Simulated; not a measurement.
Si2Mo: several calculations on one system

**1. Relaxation**

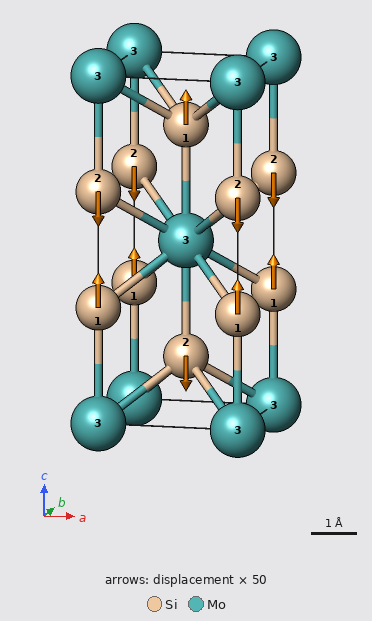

This is a relaxation of crystalline Si₂Mo (set up in I4/mmm). The starting structure is drawn; orange arrows show the displacements (the part carried along by the change of the cell is left out), 50 times their true length.

A ball-and-stick model of the conventional cell (2 times the calculation's cell), seen slightly off an axis. Lengths and directions refer to the drawn axes.

Theory: DFT PBEsol, scalar-relativistic, plane waves, PAW.

Input file:
```yaml
crystal:
  lattice:
    - [-1.6, 1.6, 3.9305]
    - [1.6, -1.6, 3.9305]
    - [1.6, 1.6, -3.9305]
  atoms:
    - { symbol: Si, position: [0.333, 0.333, 0.0] }
    - { symbol: Si, position: [0.667, 0.667, 0.0] }
    - { symbol: Mo, position: [0.0, 0.0, 0.0] }
basis:
  ecutwfc: 420
kpoints:
  mp_grid: { grid: [18, 18, 18] }
hamiltonian:
  xc: pbesol
scf:
  occupations: { method: gaussian, width: 0.1 }
output:
  forces: true
  stress: true
  eigenvalues: true
  write_density: true
  write_potential: true
  elf: true
  volumetric_format: npy
relax:
  adjacent_minimum: "off"
  f_tol: 0.005
  max_steps: 80
  cell: { stress_tol: 0.05 }
```

Run as
```bash
dft run input.yaml --threads 1 --pin off --max-ram 2560MiB --backend cpu --events-out ev --progress --plain --runs-dir out
```

What happened in the run?

The largest moves relative to the cell, 0.016 Å, are those of Si1 and Si2. Si2 goes along −c. Mo stays in place. The drawn cell changes as follows: a = b 3.200 → 3.190 Å (−0.3 %), c 7.861 → 7.821 Å (−0.5 %); the volume changes by −1.1 %. Near-neighbour distances that change, for instance: Si1–Mo3 2.616 → 2.599 Å. The space group stays I4/mmm (No. 139). The energy falls by 9.6 meV per cell of the calculation in 3 accepted moves (4 points after the start). Largest force component: 0.33 eV/Å at the start, 0.0016 eV/Å at the end. The pressure goes from −2.74 to −0.01 GPa. At 1 point the geometry stayed and the basis and grid were re-selected for the new cell (energy shift of 0.1 meV per cell of the calculation at most each time).

**2. Relaxation**

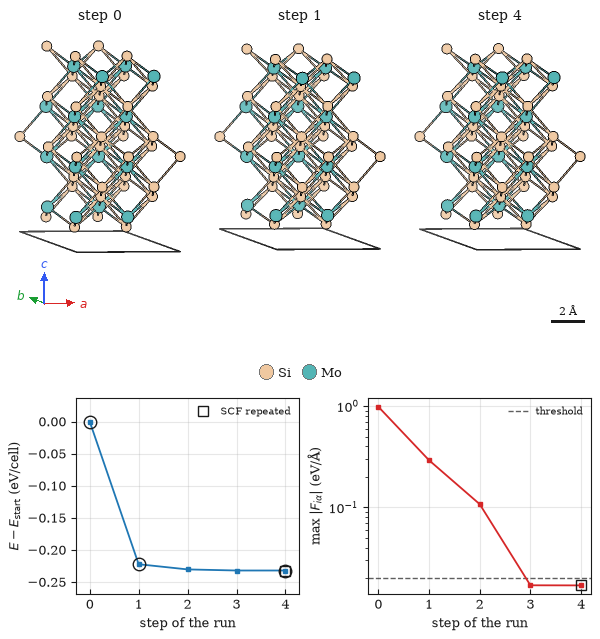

Frames of a relaxation of a slab of composition Si$_{2}$Mo (cut from the I4/mmm phase), marked on the history of the run. The picture is a ball-and-stick view of the 2 × 2 repeat of the cell, outlined in the plane, without the vacuum, seen slightly off an axis.

Case: (1 0 1) slab, atoms relaxed. The slab is the (1 0 1) face of Si2Mo.

Theory: DFT PBEsol, scalar-relativistic, plane waves, PAW. (plane-wave cutoff 420 eV; k-point mesh 12 × 8 × 1; occupations gaussian; smearing width 0.1 eV; no spin polarisation; dipole correction; atoms relaxed in a fixed cell; force threshold 0.02 eV/Å; at most 60 steps)

**Describe the path.**

The largest moves relative to the layer's centre, 0.18 Å, are those of Si atoms. By element the largest moves are Si 0.18 Å, Mo 0.09 Å. The lattice vectors keep their values. Among the contacts that change: Si–Si 2.619 → 2.503 Å, Mo–Si 2.599 → 2.541 Å, Mo–Si 2.599 → 2.629 Å, Si–Si 2.580 → 2.597 Å. Among the angles between lasting bonds that change: Mo–Si–Si 104.6° → 109.7°, Si–Si–Si 75.0° → 79.1°, Mo–Si–Mo 119.8° → 122.1°. After 3 accepted moves (4 points after the start) the energy has fallen by 0.232 eV per cell of the calculation. Largest force component: 0.99 eV/Å at the start, 0.017 eV/Å at the end. 1 step only repeated the SCF at the same geometry. Energy changes below include the shifts from bases selected anew. From step 0 to 1: Si atoms move most (0.19 Å), energy −0.222 eV per cell of the calculation. From step 1 to 4: Mo atoms move most (0.03 Å), energy −9.8 meV per cell of the calculation.

**3. A change**

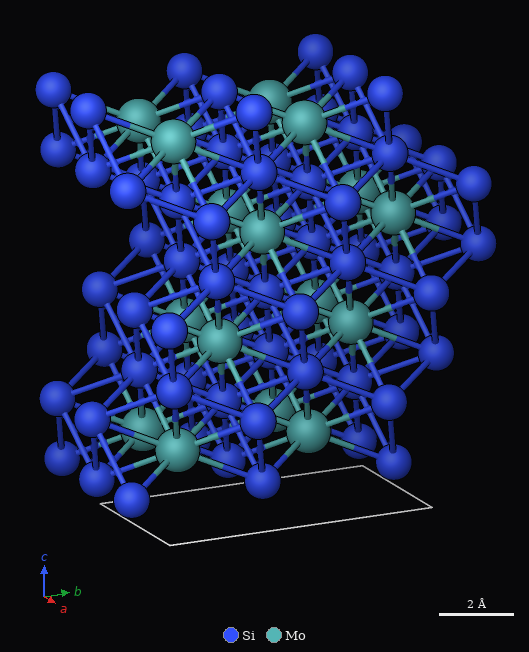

Reference structure: a (1 0 1) slab of Si$_{2}$Mo as cut from the relaxed bulk. A ball-and-stick model of the 2 × 2 repeat of the cell, outlined in the plane, without the vacuum, seen slightly off an axis.

Method: DFT PBEsol, scalar-relativistic, plane waves, PAW. (plane-wave cutoff 420 eV; occupations gaussian; smearing width 0.1 eV; no spin polarisation) The k-mesh is chosen for each cell (12×8×12, 12×8×1).

The variant: The atoms of the slab are relaxed at the bulk's in-plane cell.

What is the effect?

Answer. The surface energy (mean of the two faces) falls from 2.66 to 2.52 J/m². The top spacing, between the Si and Mo planes, goes from 0.99 to 0.90 Å (−9.0 %), the bottom one (Si to Mo) from 0.99 to 0.90 Å (−9.0 %). The cell stays as it was. The largest moves relative to the layer's centre, 0.18 Å, are those of Si atoms. By element the largest moves are Si 0.18 Å, Mo 0.09 Å. Among the bonded contacts that change: Si–Si 2.619 → 2.503 to 2.625 Å, Mo–Si 2.599 → 2.541 to 2.629 Å, Si–Si 2.580 → 2.597 to 2.602 Å, Mo–Si 2.621 → 2.611 to 2.628 Å.

The changed structure in the same view:

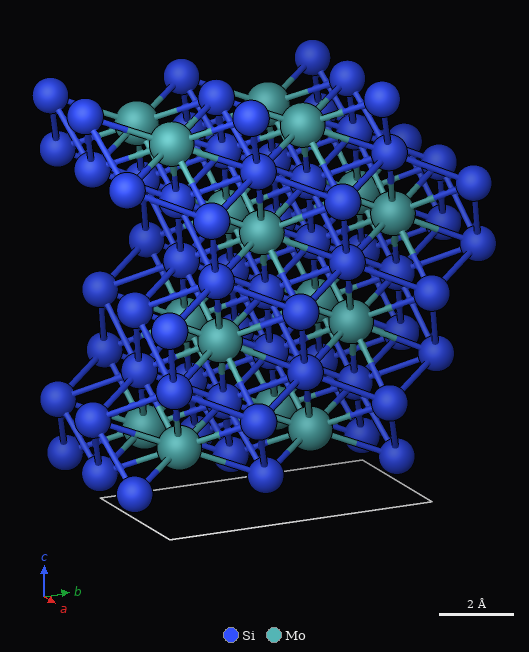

Wall-clock times, where recorded: PBEsol single point (2 runs, 3 to 12 atoms), 27 s to 5.2 min each on one thread of Intel Xeon at 2.5 GHz (Skylake/Cascade Lake); PBEsol cell relaxation (3 atoms), 3.2 min on one thread of Arm Neoverse N1; PBEsol relaxation (12 atoms), 20 min on one thread of Intel Xeon at 2.5 GHz (Skylake/Cascade Lake). Each time covers all that its run computed. The hosts were shared, so the times are rough. The program was a development build.
